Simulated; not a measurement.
# TaO₂: what the electrons do

Space group P4_2/mnm; the calculation finds a residual pressure of about −7 GPa at this fixed cell. The cell comes from a database of computed structures, not from a measurement.

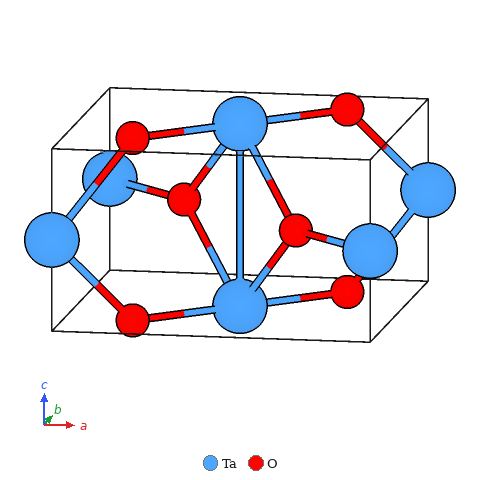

The conventional cell.

```xyz
6
Lattice="5.0071 0.0000 0.0000 0.0000 5.0071 0.0000 0.0000 0.0000 2.8761" Properties=species:S:1:pos:R:3 pbc="T T T"
Ta    0.0000    0.0000    1.4381
Ta    2.5036    2.5036    0.0000
O     3.5787    1.4284    1.4381
O     1.4284    3.5787    1.4381
O     1.0751    1.0751    0.0000
O     3.9320    3.9320    0.0000
```

Theory: DFT r2SCAN, scalar-relativistic, plane waves, PAW.

Core electrons are frozen (PAW), so the maps are meaningful between the atoms, not at the nuclei.

Part 1: Bonding charge

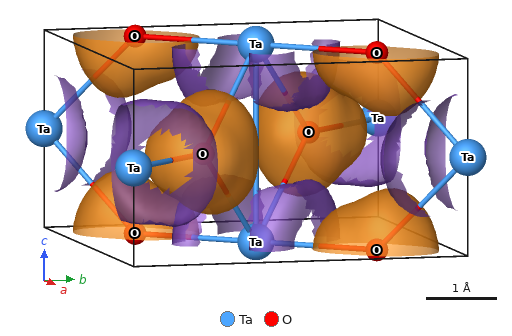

Density of the crystal less the sum of free-atom densities: orange surfaces at +0.08 and purple ones at −0.08 e/Å³, in the conventional cell seen slightly off an axis (the regions close to the nuclei are left out). Cores are masked to 1.0 Å (Ta) and 0.6 Å (O).

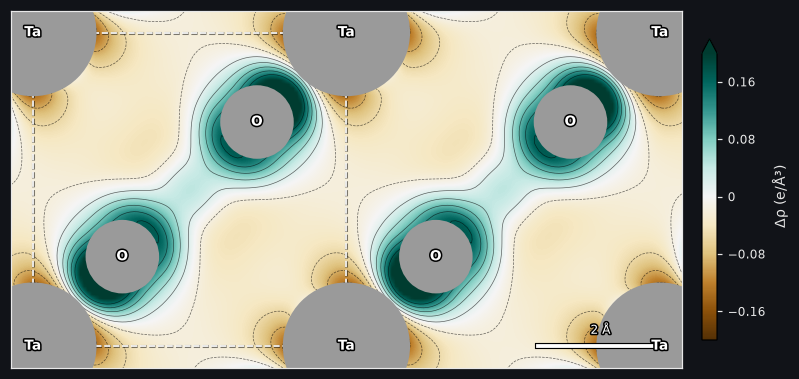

Second picture: a map on the (001) plane of the conventional cell, with grey discs over the atomic cores.

What does the deformation density say about the bonding?

O–Ta (2.02 Å): Δρ is +0.03 e/Å³ at the midpoint (inside or at the edge of a masked core, so read it with care).
Ta–Ta (2.88 Å): Δρ is +0.04 e/Å³ at the midpoint (this contact isn't in the plane drawn).
Over the whole cell, outside the masked cores, the largest gain lies at the edge of the masked core of O, and the largest loss lies at the edge of the masked core of Ta.
In all about 0.33 e an atom is rearranged against the free atoms.
Bader charges: Ta +2.59 and O −1.29 e.

Part 2: One group of states

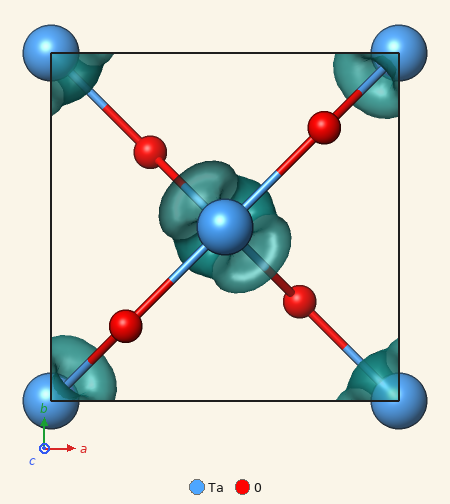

*Density of the Kohn–Sham states from −0.25 to +0.25 eV about the Fermi level (the states at the Fermi level), scaled to one electron a cell: teal surface at 0.05 1/Å³, in the conventional cell seen along the c axis.*

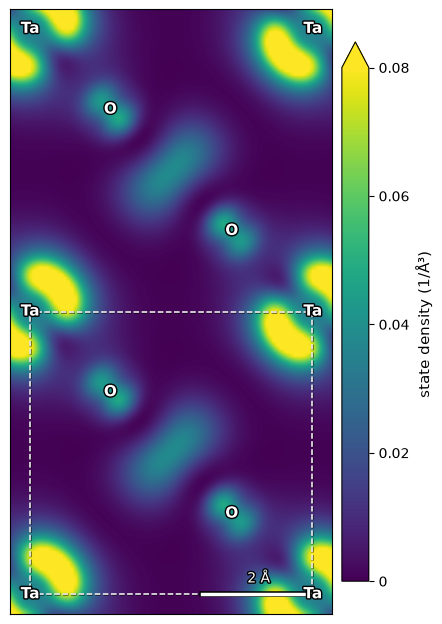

Second picture: a map on the (001) plane of the conventional cell.

Which atoms and orbitals make up these states?

Löwdin projections on the PAW files' atomic orbitals give Ta 5d (85 %) and O 2p (15 %).
In space (atomic cells sized by Bader volumes) the density divides as Ta about 60 % and O about 40 %. The two measures disagree here: the projection uses a minimal set of atomic orbitals, while the spatial cells share out diffuse density by volume.

Part 3: Change of volume

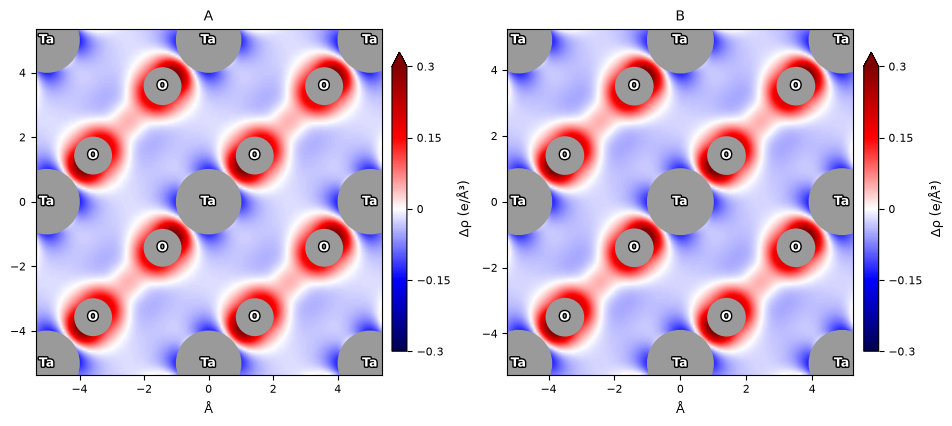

TaO₂: deformation density on the (001) plane of the conventional cell at two volumes, with the same fractional coordinates and one colour scale. Grey discs cover the cores. Panel B has 94 % of the volume of panel A.

How do bonds, bonding charge and pressure respond to this change of volume?

The pressure is −7 GPa in A and 11 GPa in B.
- Bader charges in A: Ta +2.59 and O −1.29 e; in B: Ta +2.59 and O −1.30 e.
- The rearranged charge is 0.33 e an atom in A and 0.33 e in B.

Part 4: Moving an atom

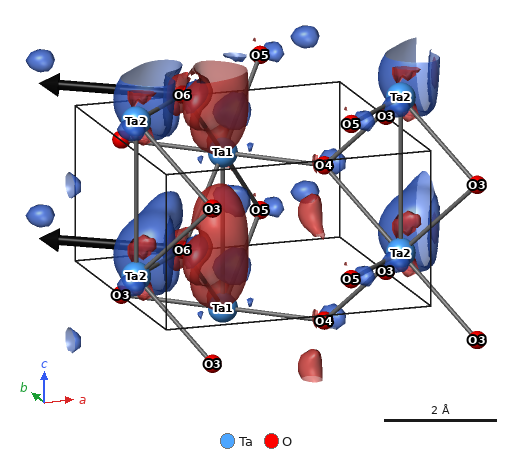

*O6 was moved by 0.05 Å along [−2 1 0] in the axes of the cell drawn (arrow, not to scale). Change of the density less the rigid motion of the neutral atom's own density: blue surfaces at +0.005 and red ones at −0.005 e/Å³, in the cell of the calculation (origin moved) seen slightly off an axis.*

Describe the electronic response.

About 0.05 e is rearranged in the cell. Outside the cores the largest gain, 0.03 e/Å³, lies 0.7 Å from an oxygen nucleus, and the largest loss, 0.02 e/Å³, lies 0.8 Å from an oxygen nucleus and 1.4 Å from a tantalum one.

How much does the computed force on the atom change?

The force on it changes by 0.34 eV/Å along the move, against it: a stiffness of about 6.9 eV/Å² for this sublattice shift.

Part 5: Putting it together

Charge passes from Ta (Pauling electronegativity 1.50) to O (3.44), the direction that the scale predicts; the Bader charges fall short of whole formal charges, as they usually do. The two pressures give a mean stiffness −ΔP/Δln V of about 288 GPa over this range, with the atoms held at their fractional positions.

Run times: 4 timed runs behind this (inputs of 6 atoms) took 6.5 to 68 s of wall time each, on 2 threads of Arm Neoverse V2. Launch command: `dft run input.yaml --threads 2 --pin off --max-ram 4096MiB --backend cpu --events-out ev --progress --plain --runs-dir out`. The hosts were shared, and the program was a development build.
